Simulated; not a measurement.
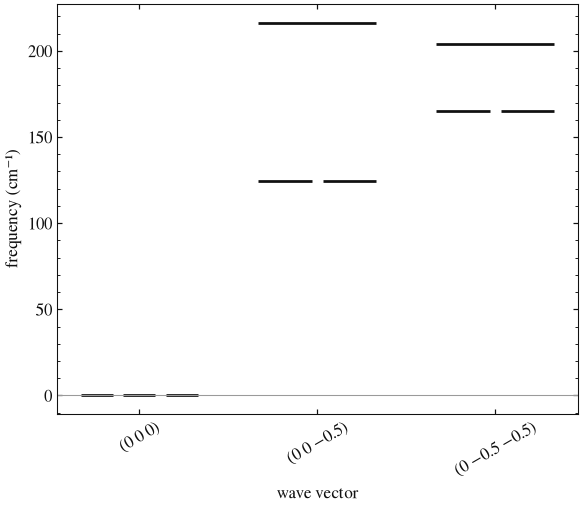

Calculation: harmonic phonon frequencies at the irreducible points of a q mesh with atoms at rest in the given cell, q in fractions of the reciprocal cell vectors, no long-range term at q = 0, imaginary frequencies are negative, the first points where there are many; plane waves with PAW datasets. Level: PBE, no spin polarisation.

wave cutoff 420 eV; k mesh 20×20×20; occupations Fermi–Dirac; smearing width 0.15 eV; volume relative to the relaxed cell 1.02; phonon method linear response; q mesh 2×2×2.

The given structure:
```xyz
1
Lattice="0.0000 1.9302 1.9302 1.9302 0.0000 1.9302 1.9302 1.9302 0.0000" Properties=species:S:1:pos:R:3 pbc="T T T"
Rh    0.0000    0.0000    0.0000
```

Phonon frequencies at several wave vectors (in fractions of the reciprocal vectors of the given cell) for Rh, space group Fm-3m (No. 225). Imaginary frequencies are drawn as negative.

No frequency is imaginary, so the structure is stable to these displacements at the wave vectors computed. The highest mode among the wave vectors computed lies at 216.4 cm⁻¹, at (0 0 −0.5).

Limits of the calculation: metal sensitive to the k mesh.

Input file:
```
crystal:
  lattice:
    - [0.0, 1.930245954, 1.930245954]
    - [1.930245954, 0.0, 1.930245954]
    - [1.930245954, 1.930245954, 0.0]
  atoms:
    - { symbol: Rh, position: [0.0, 0.0, 0.0] }
basis:
  ecutwfc: 420
kpoints:
  mp_grid: { grid: [20, 20, 20] }
hamiltonian:
  xc: pbe
scf:
  occupations: { method: fermi_dirac, width: 0.15 }
output:
  eigenvalues: true
phonons:
  method: dfpt
  eigenvectors: true
  qmesh: [2, 2, 2]
  temperatures: { t_max: 1000, t_step: 100 }
  qpath:
    path:
      - [[0.0, 0.0, 0.0], [0.5, 0.0, 0.5], [0.625, 0.25, 0.625]]
      - [[0.375, 0.375, 0.75], [0.0, 0.0, 0.0], [0.5, 0.5, 0.5], [0.5, 0.25, 0.75], [0.5, 0.0, 0.5]]
    npoints: 8
```

Command:
```bash
dft run input.yaml --threads 1 --pin off --max-ram 3072MiB --backend cpu --events-out ev --progress --plain --runs-dir out
```

Time and hardware: the PBE phonon run behind this took 52 s of wall time on one thread of Intel Xeon 6975P-C (Granite Rapids), with a peak memory of 1.2 GiB. The host was shared, so the time is rough. The program was a development build.
